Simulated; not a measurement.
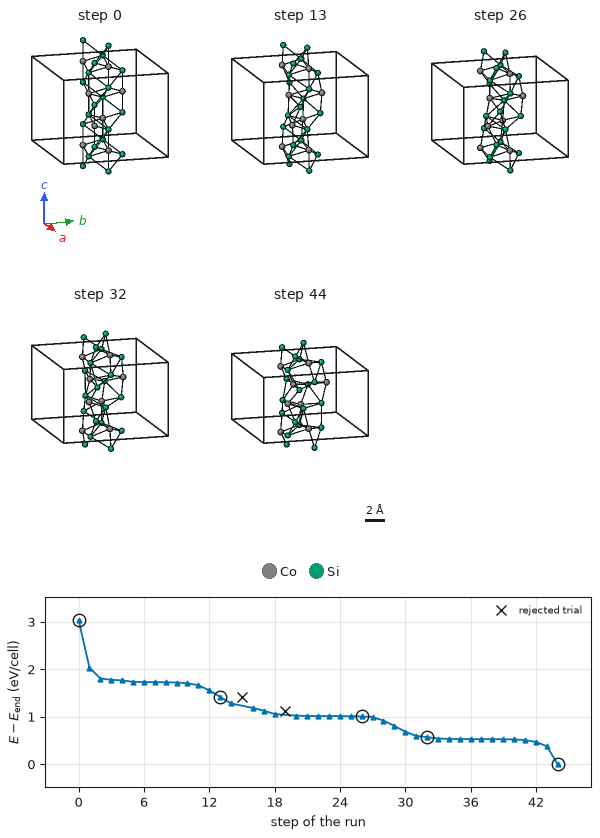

Frames of a relaxation of a wire of composition CoSi2, marked on the history of the run. A ball-and-stick model of the cell of the calculation, with the vacuum cut short, seen slightly off an axis.

Case: wire along [1 1 1], 18 atoms a period.

Computed with an electronic-structure code, DFT PBE, scalar-relativistic, plane waves, PAW. Settings: plane-wave cutoff 420 eV; k-point mesh 1 × 1 × 6; occupations gaussian; smearing width 0.05 eV; no spin polarisation; cell relaxed at fixed a, b, alpha, beta, gamma; force threshold 0.02 eV/Å; at most 45 steps.

Q: Describe the path.

A: The relaxation stopped without meeting its thresholds, so the last structure isn't shown to be converged. It used up its limit of 45 steps. After 42 accepted moves (44 points after the start) the energy has fallen by 3.044 eV per cell of the calculation. Largest force component: 1.2 eV/Å at the start, 0.5 eV/Å at the end. The line search rejected the trial steps at points 15, 19 of the run, counted from 0. The largest moves relative to the centre of the atoms, 1.19 Å, are those of Co atoms. Largest moves by element: Co 1.19 Å, Si 1.03 Å. Along the periodic axis the drawn cell goes c 9.284 → 7.262 Å (−21.8 %). Among the contacts that change: Si–Si 4.642 → 2.750 Å, Co–Co 3.790 → 2.452 Å, Si–Si 2.680 → 3.895 Å, Si–Si 3.790 → 2.597 Å. Bond angles that change, for instance: Si–Co–Si 180.0° → 106.2°, Si–Si–Co 125.3° → 69.8°, Si–Co–Si 70.5° → 119.4°. Cost: 20 min on 4 threads of Intel(R) Xeon(R) Platinum 8259CL CPU @ 2.50GHz (Skylake/Cascade Lake), on a shared host, peak memory 2.7 GiB. From step 0 to 13: Si atoms move most (0.72 Å), energy −1.621 eV per cell of the calculation. From step 13 to 26: Co atoms move most (0.63 Å), energy −0.414 eV per cell of the calculation. From step 26 to 32: Si atoms move most (0.82 Å), energy −0.435 eV per cell of the calculation. From step 32 to 44: Si and Co atoms move most (0.41 Å), energy −0.574 eV per cell of the calculation.

```json
{"step": "0", "E − E(0), meV/atom": "0.00", "largest force component, eV/Å": "1.1618", "note": ""}
{"step": "1", "E − E(0), meV/atom": "-55.81", "largest force component, eV/Å": "0.7057", "note": ""}
{"step": "2", "E − E(0), meV/atom": "-68.63", "largest force component, eV/Å": "0.2801", "note": ""}
{"step": "3", "E − E(0), meV/atom": "-70.20", "largest force component, eV/Å": "0.1874", "note": ""}
{"step": "4", "E − E(0), meV/atom": "-70.80", "largest force component, eV/Å": "0.2615", "note": ""}
{"step": "5", "E − E(0), meV/atom": "-72.58", "largest force component, eV/Å": "0.1308", "note": ""}
{"step": "6", "E − E(0), meV/atom": "-72.77", "largest force component, eV/Å": "0.0439", "note": ""}
{"step": "7", "E − E(0), meV/atom": "-72.91", "largest force component, eV/Å": "0.0340", "note": ""}
{"step": "8", "E − E(0), meV/atom": "-72.98", "largest force component, eV/Å": "0.0306", "note": ""}
{"step": "9", "E − E(0), meV/atom": "-73.39", "largest force component, eV/Å": "0.0764", "note": ""}
{"step": "10", "E − E(0), meV/atom": "-74.20", "largest force component, eV/Å": "0.1228", "note": ""}
{"step": "12", "E − E(0), meV/atom": "-82.48", "largest force component, eV/Å": "0.2879", "note": ""}
{"step": "14", "E − E(0), meV/atom": "-97.88", "largest force component, eV/Å": "0.5047", "note": ""}
{"step": "15", "E − E(0), meV/atom": "-89.88", "largest force component, eV/Å": "0.6730", "note": "rejected"}
{"step": "17", "E − E(0), meV/atom": "-106.27", "largest force component, eV/Å": "0.1571", "note": ""}
{"step": "19", "E − E(0), meV/atom": "-107.10", "largest force component, eV/Å": "0.6183", "note": "rejected"}
{"step": "21", "E − E(0), meV/atom": "-112.43", "largest force component, eV/Å": "0.0668", "note": ""}
{"step": "23", "E − E(0), meV/atom": "-112.56", "largest force component, eV/Å": "0.0407", "note": ""}
{"step": "24", "E − E(0), meV/atom": "-112.65", "largest force component, eV/Å": "0.0256", "note": ""}
{"step": "26", "E − E(0), meV/atom": "-113.06", "largest force component, eV/Å": "0.2197", "note": ""}
{"step": "28", "E − E(0), meV/atom": "-117.94", "largest force component, eV/Å": "0.2098", "note": ""}
{"step": "30", "E − E(0), meV/atom": "-130.84", "largest force component, eV/Å": "0.3660", "note": ""}
{"step": "31", "E − E(0), meV/atom": "-135.76", "largest force component, eV/Å": "0.3317", "note": ""}
{"step": "33", "E − E(0), meV/atom": "-138.92", "largest force component, eV/Å": "0.1338", "note": ""}
{"step": "35", "E − E(0), meV/atom": "-139.48", "largest force component, eV/Å": "0.0544", "note": ""}
{"step": "37", "E − E(0), meV/atom": "-139.61", "largest force component, eV/Å": "0.0195", "note": ""}
{"step": "39", "E − E(0), meV/atom": "-139.74", "largest force component, eV/Å": "0.0202", "note": ""}
{"step": "40", "E − E(0), meV/atom": "-139.93", "largest force component, eV/Å": "0.0353", "note": ""}
{"step": "42", "E − E(0), meV/atom": "-142.91", "largest force component, eV/Å": "0.2033", "note": ""}
{"step": "44", "E − E(0), meV/atom": "-169.11", "largest force component, eV/Å": "0.4956", "note": ""}
```

Limits of the set-up: an element that often carries a moment was run without spin polarisation.
